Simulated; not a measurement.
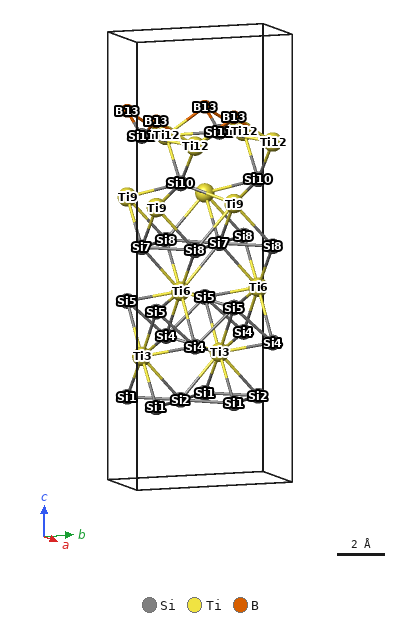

Fig. 1: The structure as given in the input (ball-and-stick view of the 1 × 2 repeat of the cell, with the vacuum cut short, seen slightly off an axis; atoms are numbered from 1 in the order of the input).

**Two runs on Ti4Si8B**

System: Ti4Si8B (slab, 13 atoms in the cell).
Method of run 1: DFT, PBEsol, plane waves, PAW, no spin polarisation.

The structure derives from a Materials Project entry. Text and figures count atoms from 1; the logs count them from 0 in places.

### Input file, run 1
```yaml
crystal:
  lattice:
    - [3.5170496026, 0.0, 0.0]
    - [0.0, 3.5556151827, 0.0]
    - [0.0, 0.0, 30.3828910781]
  atoms:
    - { symbol: Si, position: [0.0, 0.25, 0.2797627118] }
    - { symbol: Si, position: [0.5, 0.75, 0.2800089121] }
    - { symbol: Ti, position: [0.5, 0.25, 0.3446952115] }
    - { symbol: Si, position: [0.0, 0.75, 0.3633653497] }
    - { symbol: Si, position: [0.0, 0.25, 0.4160734519] }
    - { symbol: Ti, position: [0.5, 0.75, 0.4347435901] }
    - { symbol: Si, position: [0.5, 0.25, 0.5001160318] }
    - { symbol: Si, position: [0.0, 0.75, 0.5004706023] }
    - { symbol: Ti, position: [0.0, 0.25, 0.5641393915] }
    - { symbol: Si, position: [0.5, 0.75, 0.5881609939] }
    - { symbol: Si, position: [0.5, 0.25, 0.6585920674] }
    - { symbol: Ti, position: [0.0, 0.75, 0.6488109738] }
    - { symbol: B, position: [0.0, 0.25, 0.686886739] }
basis:
  ecutwfc: 420
  precision: f64
kpoints:
  mp_grid: { grid: [8, 8, 1] }
hamiltonian:
  xc: pbesol
scf:
  occupations: { method: gaussian, width: 0.1 }
  eigensolver: { kind: davidson }
output:
  forces: true
  eigenvalues: true
efield:
  axis: 3
  dipole_correction: true
  ramp_width: 0.04
```

Launched with:
```bash
dft run input.yaml --threads 1 --pin off --max-ram 2560MiB --backend cpu --events-out ev --progress --plain --runs-dir out
```

Hardware: 1 thread of Intel Xeon @ 2.90GHz (Ice Lake), 64 GiB of memory available, shared host.

### Output, shortened to warnings, some set-up lines, iterations and results (run 1)
```
Basis set: ecut = 420 eV, 7413 PW (Γ), exchange–correlation on 48×48×432 points (8 copies of the dense FFT grid, shifted against one another)
Symmetry: 4 space group operations
k-points: 25 of 64
Initial density: superposition of atomic densities (neutral atoms: chi_scale 0, normalization atom), corrected by the library's trained network
[...]
SCF iter   1: F=—  HF=-15023.512106 eV  |F-HF|=—  |Δ(HF+E_count)|=         —  Δρ=4.54e-3  dr2=6.72e-1  ethr=1.77e-3  p=-0.034 e·Å  D=-1.61e-2 V/Å  ΔV_dip=0.49 eV  …
SCF iter   2: F=—  HF=-15023.496499 eV  |F-HF|=—  |Δ(HF+E_count)|=   1.56e-2  Δρ=1.91e-3  dr2=3.73e-2  ethr=3.34e-5  p=-0.028 e·Å  D=-1.34e-2 V/Å  ΔV_dip=0.41 eV  …
SCF iter   3: F=—  HF=-15023.493431 eV  |F-HF|=—  |Δ(HF+E_count)|=   3.07e-3  Δρ=1.18e-3  dr2=1.47e-2  ethr=1.31e-5  p=-0.033 e·Å  D=-1.59e-2 V/Å  ΔV_dip=0.48 eV  …
SCF iter   4: F=—  HF=-15023.490408 eV  |F-HF|=—  |Δ(HF+E_count)|=   3.02e-3  Δρ=2.15e-4  dr2=5.72e-4  ethr=5.19e-6  p=-0.031 e·Å  D=-1.48e-2 V/Å  ΔV_dip=0.45 eV  …
SCF iter   5: F=—  HF=-15023.490373 eV  |F-HF|=—  |Δ(HF+E_count)|=   3.57e-5  Δρ=6.79e-5  dr2=8.38e-5  ethr=2.02e-7  p=-0.030 e·Å  D=-1.44e-2 V/Å  ΔV_dip=0.44 eV  …
SCF iter   6: F=—  HF=-15023.490619 eV  |F-HF|=—  |Δ(HF+E_count)|=   2.47e-4  Δρ=3.59e-5  dr2=1.03e-5  ethr=2.95e-8  p=-0.030 e·Å  D=-1.41e-2 V/Å  ΔV_dip=0.43 eV  …
SCF iter   7: F=—  HF=-15023.490619 eV  |F-HF|=—  |Δ(HF+E_count)|=   7.31e-7  Δρ=7.47e-6  dr2=5.19e-7  ethr=3.64e-9  p=-0.029 e·Å  D=-1.40e-2 V/Å  ΔV_dip=0.43 eV  …
SCF iter   8: F=-15023.490619 eV  HF=-15023.490619 eV  |F-HF|=6.08e-9  |Δ(HF+E_count)|=   3.08e-7  Δρ=2.46e-6  dr2=5.92e-8  ethr=1.83e-10  p=-0.029 e·Å  D=-1.40e-2 V/Å  …
SCF 1 converged in 8 iterations: F = -15023.490619 eV  dr2 = 5.92e-8
  Residual-converged pass: ⟨swp⟩=4.2  Hψ=3501  notcnv=0  max |occ|·‖R‖ = 6.2e-6 eV (tolerance 6.7e-6 eV)  dr2=6.15e-8  dr2_onsite=1.26e-9  max |Δocc| = 7.8e-10
SCF converged after 8 iterations
Free energy (F): -15023.490619 eV
Harris-Foulkes:  -15023.490619 eV  (|F-HF|=6.08e-9)
Internal energy: -15023.460895 eV  (E = F + TS)
E sigma→0 (E₀):  -15023.475757 eV
Entropy (-TS):   -0.029723 eV (-2.286 meV/atom)
Fermi energy:    2.878549 eV
Dipole field:    D = -0.013888 V/Å  (p = -0.029161 e·Å, saw-weighted, corrected)
Work function:   Φ+ = 5.6197 eV   Φ− = 5.1977 eV
Levels:          The Fermi level and band energies are counted from a zero that moves with the ramp; work functions are not
--- Per-component energies (eV) ---
  E_band       = -1218.134984
  E_kinetic    = 1484.794493
  E_local      = -81248.307548  (includes V_loc(G=0)·N_el)
  E_nonlocal   = 256.322697
  E_hartree    = 39955.696625
  E_xc         = -869.002963
  E_vxc        = -915.516655  (∫ρ·V_xc dr)
  E_paw        = -8158.130735  (= ΣΔE_a)
  E_vpaw       = -706.931019  (= ΣTr[D̂ρ^β])
  E_aug_tail   = 0.000520  (compensation charges beyond the density's cutoff)
  E_efield     = 0.000202  (sawtooth field / dipole correction)
  E_vefield    = 0.084597  (∫n·V_field dr)
  E_ewald      = 33554.341078
  E_core_change = 0.824733  (= ΣΔE_core)
  E_smearing   = -0.029723  (= −TS)
  E_closure    = 0.000000  (closes the sum)
  Σ components = -15023.490619   (vs F -15023.490619, Δ=0.00e0)
--- Forces (eV/Å), atoms counted from 1 ---
  atom   1  Si     0.00000000     0.00000000    -0.38911394
  atom   2  Si     0.00000000     0.00000000    -0.23281259
  atom   3  Ti    -0.00000000    -0.00000000     0.82822636
  atom   4  Si     0.00000000     0.00000000    -0.41579831
  atom   5  Si    -0.00000000     0.00000000     0.14496151
  atom   6  Ti    -0.00000000     0.00000000     0.07110065
  atom   7  Si    -0.00000000     0.00000000     0.00782724
  atom   8  Si     0.00000000    -0.00000000    -0.01536510
  atom   9  Ti     0.00000000    -0.00000000    -0.00051698
  atom  10  Si     0.00000000     0.00000000    -0.00040387
  atom  11  Si    -0.00000000     0.00000000     0.00102329
  atom  12  Ti    -0.00000000     0.00000000     0.00139934
  atom  13  B      0.00000000    -0.00000000    -0.00042041
  max |Σ_I F_I| component: 1.07e-4 eV/Å
```

For run 2 the input was changed thus:
```diff
-    - { symbol: Si, position: [0.5, 0.25, 0.5001160318] }
-    - { symbol: Si, position: [0.0, 0.75, 0.5004706023] }
-    - { symbol: Ti, position: [0.0, 0.25, 0.5641393915] }
-    - { symbol: Si, position: [0.5, 0.75, 0.5881609939] }
-    - { symbol: Si, position: [0.5, 0.25, 0.6585920674] }
-    - { symbol: Ti, position: [0.0, 0.75, 0.6488109738] }
-    - { symbol: B, position: [0.0, 0.25, 0.686886739] }
+    - { symbol: Si, position: [0.5005220733, 0.2499748951, 0.4991067662] }
+    - { symbol: Si, position: [7.08992e-05, 0.7499933508, 0.4997514194] }
+    - { symbol: Ti, position: [0.0002918116, 0.2499824092, 0.5642355852] }
+    - { symbol: Si, position: [0.4970879914, 0.7499526458, 0.5837821996] }
+    - { symbol: Si, position: [0.5188303644, 0.2500014771, 0.6339189801] }
+    - { symbol: Ti, position: [0.0175839833, 0.750087473, 0.6602083194] }
+    - { symbol: B, position: [0.2654940127, 1.2499889575, 0.6916004761] }
-  precision: f64
-  eigensolver: { kind: davidson }
+  mixing: { preconditioner: local_kerker }
```

How does run 2 compare with run 1?

With the same functional and potentials, run 2 lies 40.5 meV per atom higher. The largest force goes from 0.828 to 0.950 eV/Å. The SCF takes 19 iterations against 8. The irreducible k-points go from 25 to 34.

### Output, shortened to warnings, some set-up lines, iterations and results (run 2)
```
Basis set: ecut = 420 eV, 7413 PW (Γ), exchange–correlation on 48×48×432 points (8 copies of the dense FFT grid, shifted against one another)
Symmetry: 1 space group operations
k-points: 34 of 64 (time reversal used)
Initial density: superposition of atomic densities (neutral atoms: chi_scale 0, normalization atom), corrected by the library's trained network
[...]
SCF iter   1: F=—  HF=-15023.009675 eV  |F-HF|=—  |Δ(HF+E_count)|=         —  Δρ=4.59e-3  dr2=9.22e-1  ethr=1.77e-3  p=-0.018 e·Å  D=-8.68e-3 V/Å  ΔV_dip=0.26 eV  …
SCF iter   2: F=—  HF=-15026.689242 eV  |F-HF|=—  |Δ(HF+E_count)|=    3.68e0  Δρ=4.16e-2  dr2=3.36e2  ethr=1.11e-3  p=0.288 e·Å  D=1.37e-1 V/Å  ΔV_dip=-4.17 eV  …
SCF iter   3: F=—  HF=-15023.003254 eV  |F-HF|=—  |Δ(HF+E_count)|=    3.69e0  Δρ=5.49e-3  dr2=1.33e0  ethr=1.11e-3  p=-0.011 e·Å  D=-5.07e-3 V/Å  ΔV_dip=0.15 eV  …
SCF iter   4: F=—  HF=-15022.971167 eV  |F-HF|=—  |Δ(HF+E_count)|=   3.21e-2  Δρ=2.34e-3  dr2=1.37e-1  ethr=1.11e-3  p=-0.018 e·Å  D=-8.74e-3 V/Å  ΔV_dip=0.27 eV  …
SCF iter   5: F=—  HF=-15022.974913 eV  |F-HF|=—  |Δ(HF+E_count)|=   3.75e-3  Δρ=2.45e-3  dr2=5.75e-1  ethr=1.65e-4  p=-0.027 e·Å  D=-1.28e-2 V/Å  ΔV_dip=0.39 eV  …
[... 10 lines ...]
SCF iter  16: F=—  HF=-15022.963995 eV  |F-HF|=—  |Δ(HF+E_count)|=   4.14e-7  Δρ=7.88e-6  dr2=6.00e-6  ethr=4.95e-9  p=-0.023 e·Å  D=-1.07e-2 V/Å  ΔV_dip=0.33 eV  …
SCF iter  17: F=—  HF=-15022.963995 eV  |F-HF|=—  |Δ(HF+E_count)|=   1.57e-7  Δρ=5.90e-6  dr2=6.86e-6  ethr=4.95e-9  p=-0.023 e·Å  D=-1.08e-2 V/Å  ΔV_dip=0.33 eV  …
SCF iter  18: F=—  HF=-15022.963995 eV  |F-HF|=—  |Δ(HF+E_count)|=   1.99e-8  Δρ=5.02e-6  dr2=3.54e-6  ethr=4.95e-9  p=-0.023 e·Å  D=-1.08e-2 V/Å  ΔV_dip=0.33 eV  …
SCF iter  19: F=-15022.963995 eV  HF=-15022.963995 eV  |F-HF|=2.24e-8  |Δ(HF+E_count)|=   4.74e-8  Δρ=1.52e-6  dr2=3.63e-8  ethr=1.20e-10  p=-0.023 e·Å  D=-1.08e-2 V/Å  …
SCF 1 converged in 19 iterations: F = -15022.963995 eV  dr2 = 3.63e-8
SCF converged after 19 iterations
Stability not checked: this state was not tested for a lower state beside it, because the mixer in use, unlike msr1, does not test its closes by its own steps (another_mixer; see scf.mixing.algorithm and scf.lower_state_search)
Free energy (F): -15022.963995 eV
Harris-Foulkes:  -15022.963995 eV  (|F-HF|=2.24e-8)
Internal energy: -15022.940066 eV  (E = F + TS)
E sigma→0 (E₀):  -15022.952030 eV
Entropy (-TS):   -0.023930 eV (-1.841 meV/atom)
Fermi energy:    3.049661 eV
Dipole field:    D = -0.010672 V/Å  (p = -0.022408 e·Å, saw-weighted, corrected)
Work function:   Φ+ = 5.5261 eV   Φ− = 5.2019 eV
Levels:          The Fermi level and band energies are counted from a zero that moves with the ramp; work functions are not
--- Per-component energies (eV) ---
  E_band       = -1225.573416
  E_kinetic    = 1479.171084
  E_local      = -80428.620896  (includes V_loc(G=0)·N_el)
  E_nonlocal   = 257.487573
  E_hartree    = 39543.267792
  E_xc         = -867.359662
  E_vxc        = -913.389717  (∫ρ·V_xc dr)
  E_paw        = -8158.007522  (= ΣΔE_a)
  E_vpaw       = -706.764926  (= ΣTr[D̂ρ^β])
  E_aug_tail   = 0.000525  (compensation charges beyond the density's cutoff)
  E_efield     = 0.000120  (sawtooth field / dipole correction)
  E_vefield    = 0.010907  (∫n·V_field dr)
  E_ewald      = 33150.296188
  E_core_change = 0.824733  (= ΣΔE_core)
  E_smearing   = -0.023930  (= −TS)
  E_closure    = 0.000000  (closes the sum)
  Σ components = -15022.963995   (vs F -15022.963995, Δ=0.00e0)
--- Forces (eV/Å), atoms counted from 1 ---
  atom   1  Si     0.00005671     0.00000628    -0.42835296
  atom   2  Si    -0.00002633    -0.00001512    -0.20382712
  atom   3  Ti    -0.00254661    -0.00000595     0.94985637
  atom   4  Si     0.00096974     0.00001145    -0.51854507
  atom   5  Si     0.00135497    -0.00001976    -0.03112616
  atom   6  Ti     0.00297143    -0.00027233     0.23803743
  atom   7  Si    -0.00006469     0.00054067    -0.00360366
  atom   8  Si    -0.00045883    -0.00032933    -0.00241574
  atom   9  Ti     0.00010949    -0.00079895     0.00226574
  atom  10  Si     0.00255380     0.00248524    -0.00290158
  atom  11  Si    -0.00507820     0.00052633     0.00217058
  atom  12  Ti     0.00840332    -0.00421348     0.00193975
  atom  13  B     -0.00826348     0.00208507    -0.00350521
  max |Σ_I F_I| component: 1.87e-5 eV/Å
```

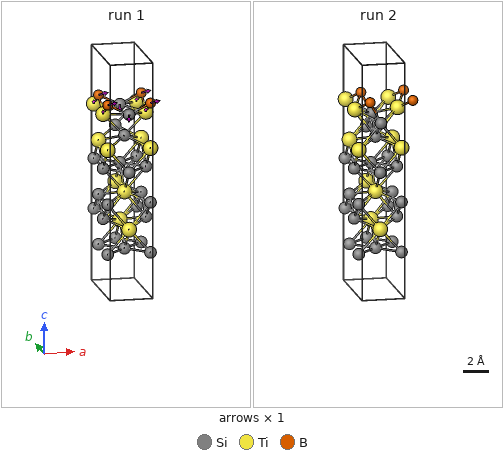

Fig. 2: The two input geometries at one scale (ball-and-stick view of the 1 × 2 repeat of the cell, with the vacuum cut short, seen slightly off an axis). The pink arrows on the first give the shifts of the atoms relative to the cell, with their mean removed, at true length. The largest move is that of the B atom, 0.87 Å. Largest moves by element: B 0.87 Å, Si 0.72 Å, Ti 0.38 Å. (The mean shift of all atoms is removed.) The cell stays as it was. Among the contacts that change: B–Si 1.957 → 3.157 Å, Si–Ti 3.366 → 2.711 Å, Si–Ti 3.366 → 2.794 Å, Si–Si 2.782 → 2.342 Å.

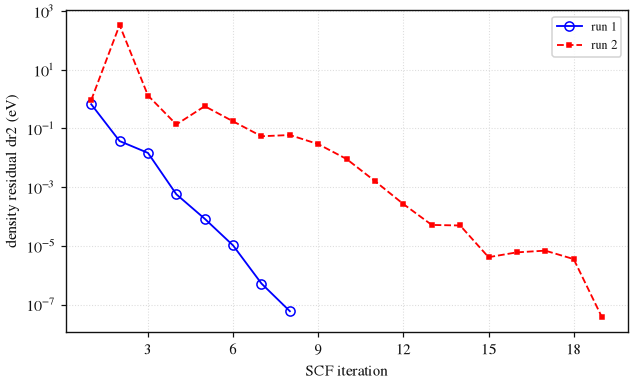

Fig. 3: Convergence of the two runs: density residual dr2 against the SCF iteration. Run 1 takes 8 iterations in all, and run 2 takes 19.

### The two runs side by side

```csv
quantity,run 1,run 2
outcome,converged,converged
free energy per atom (eV),−1155.6531,−1155.6126
"energy per atom, smearing taken to zero (eV)",−1155.6520,−1155.6117
gap on the mesh (eV),0.00,0.00
largest force (eV/Å),0.828,0.950
SCF iterations,8,19
irreducible k-points,25,34
plane waves at Γ,7413,7413
wall time (shared host),90 s,2 min
```
